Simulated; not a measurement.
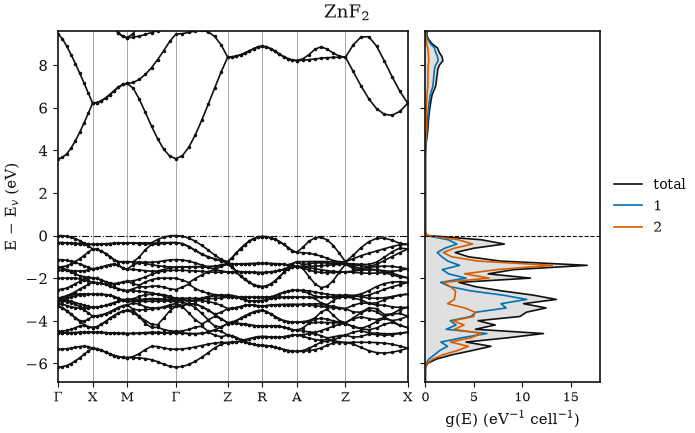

Band structure and density of states. Energies are counted from the top of the valence band. The path runs straight from each named point to the next. The partial curves are projected on atomic shells.

System: ZnF₂, space group P4_2/mnm (No. 136), 6 atoms in the cell.

Computed with an electronic-structure code: DFT, PBE, all-electron LAPW, scalar-relativistic, no spin polarisation, 4×4×6 k mesh, Fermi-Dirac smearing of 0.01 eV.

Q: Assign each number in the legend. The candidates: F, Zn.

A: 1 is Zn; 2 is F.

Q: What does the band structure say about the gap?

A: The bands leave a gap. The gap along this path is 3.61 eV and direct: both edges lie at Γ.

The cell is at 6 GPa in this functional.

Run time: the run behind this (6 atoms in its input) needed 50 s (wall time) on 2 threads (processor not recorded). The program was a development build.
